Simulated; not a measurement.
# MoPd₂: what the electrons do

Space group Immm; the calculation finds a residual pressure of about 4 GPa at this fixed cell. The cell comes from a database of computed structures, not from a measurement.

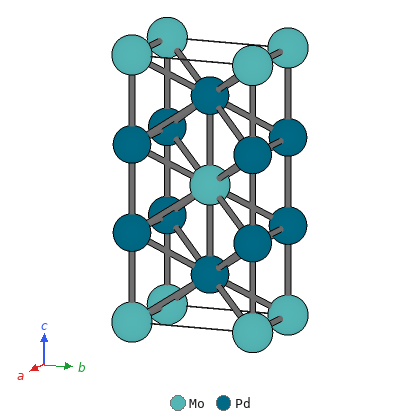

The conventional cell.

Input file:

```
crystal:
  lattice:
    - [2.74707274, 0.0, 0.0]
    - [0.0, 3.94406951, 0.0]
    - [-1.37353637, -1.972034755, 4.11380972]
  atoms:
    - { symbol: Mo, position: [0.0, 0.0, 0.0] }
    - { symbol: Pd, position: [0.33479688, 0.33479688, 0.66959376] }
    - { symbol: Pd, position: [0.66520312, 0.66520312, 0.33040624] }
basis:
  ecutwfc: 420
  fft_grid_basis: typed
kpoints:
  mp_grid: { grid: [14, 14, 14] }
hamiltonian:
  xc: pbe
  pseudopotentials: { kind: paw }
scf:
  occupations: { method: gaussian, width: 0.05 }
output:
  forces: true
  stress: true
  eigenvalues: true
  bader: true
  write_density: true
  volumetric_format: npy
  elf: true
```

Launched as:

```sh
dft run input.yaml --threads 1 --pin off --max-ram 2560MiB --backend cpu --events-out ev --progress --plain --runs-dir out
```

The picture shows the conventional cell (a = 2.75 Å, b = 3.94 Å, c = 8.23 Å, α = 90.00°, β = 90.00°, γ = 90.00°).

All numbers below come from DFT PBE, scalar-relativistic, plane waves, PAW.

Core electrons are frozen (PAW), so the maps are meaningful between the atoms, not at the nuclei.

## 1. Bonding charge

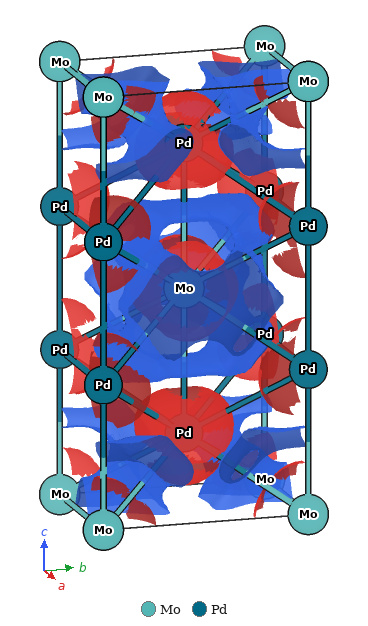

Density of the crystal less the sum of free-atom densities: blue surfaces at +0.06 and red ones at −0.06 e/Å³, in the conventional cell seen slightly off an axis (the regions close to the nuclei are left out). Cores are masked to 1.0 Å (Mo) and 0.9 Å (Pd).

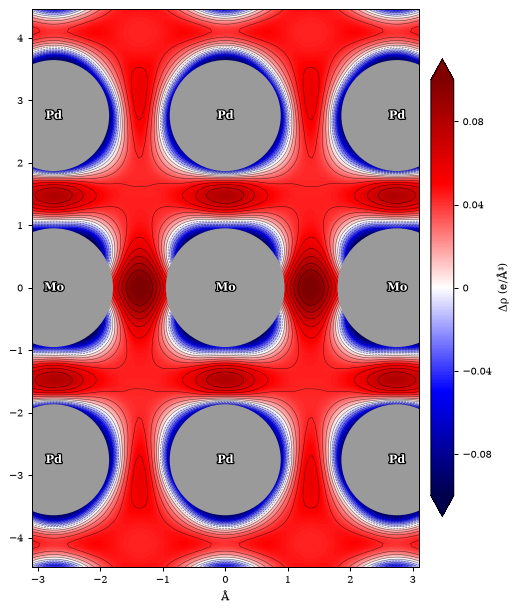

The same field as a map on the (010) plane of the conventional cell, with grey discs over the atomic cores.

**Read the map: where is density gained and where lost?**

Pd–Pd (2.72 Å): Δρ is +0.04 e/Å³ at the midpoint. Mo–Mo (2.75 Å): Δρ is +0.1 e/Å³ at the midpoint, where it peaks: a build-up of bond charge. Mo–Pd (2.75 Å): Δρ is +0.07 e/Å³ at the midpoint, where it peaks: a build-up of bond charge. Over the whole cell, outside the masked cores, the largest gain, 0.1 e/Å³, lies 1.4 Å from a molybdenum nucleus, and the largest loss lies at the edge of the masked core of Pd. The rearranged charge, half the integral of |Δρ|, is about 0.45 e an atom. Bader charges: Mo +0.81 and Pd −0.40 e. Among metals such charges hang on how the charge between the atoms is shared out.

## 2. States by energy

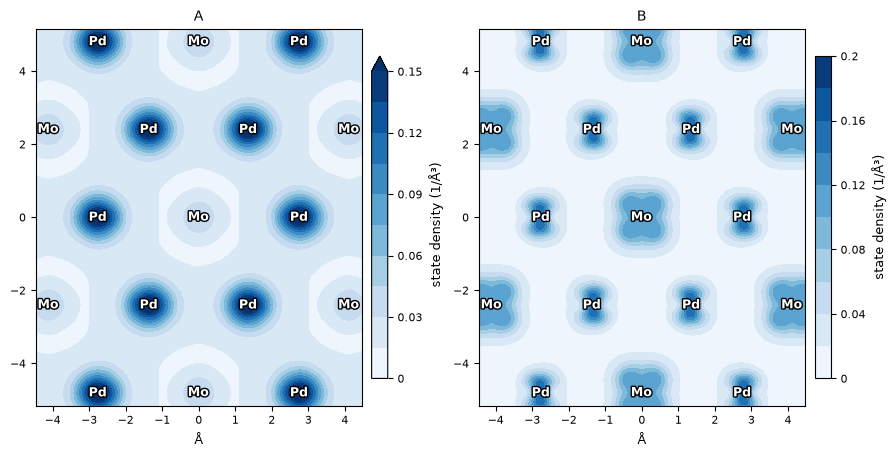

MoPd₂: densities of the states in two energy windows, on the (11̄0) plane of the conventional cell.

**Match the panels to the energy ranges (zero at the Fermi level): −7.7 to −5.2 eV and −0.25 to +0.25 eV.**

Panel A: −7.7 to −5.2 eV, the lower third of the occupied valence band, mainly Pd 4d (65 %), Mo 4d (20 %) and Mo 5s (15 %).
Panel B: −0.25 to +0.25 eV, the states at the Fermi level, mainly Mo 4d (60 %) and Pd 4d (35 %).
The characters are Löwdin shares on a minimal set of atomic orbitals.

## 3. Change of volume

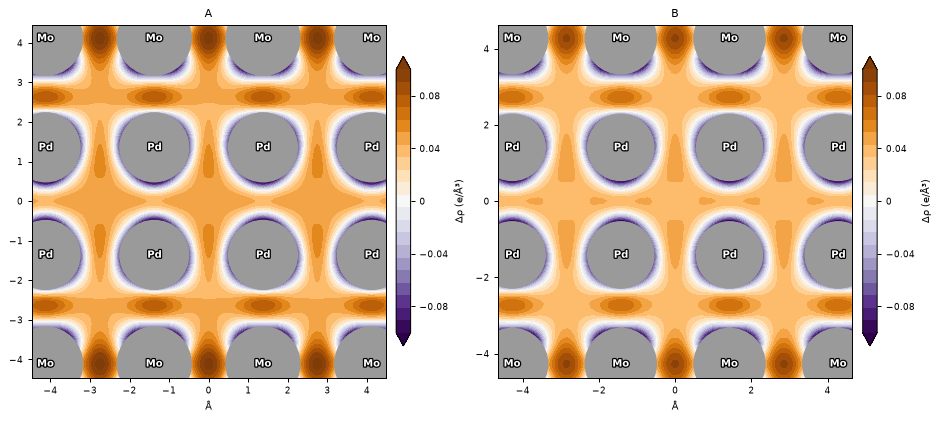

MoPd₂: deformation density on the (010) plane of the conventional cell at two volumes, with the same fractional coordinates and one colour scale. Grey discs cover the cores.

**Which panel is the larger cell, by how much, and what changes?**

B is the larger cell: B has 112 % of the volume of A.
- From A to B, Pd–Pd goes from 2.72 to 2.82 Å, and Δρ at its midpoint stays at +0.04 e/Å³.
- From A to B, Mo–Pd goes from 2.75 to 2.86 Å, and Δρ at its midpoint from +0.075 to +0.066 e/Å³.
- The pressure is 4 GPa in A and −17 GPa in B.
- The rearranged charge is 0.45 e an atom in A and 0.46 e in B.

## 4. Putting it together

The two pressures give a mean stiffness −ΔP/Δln V of about 181 GPa over this range, with the atoms held at their fractional positions.

Time and hardware: 3 timed runs behind this (inputs of 3 atoms) needed 31 to 48 s of wall time each, on one thread of Arm Neoverse V1. The hosts were shared, and the program was a development build.
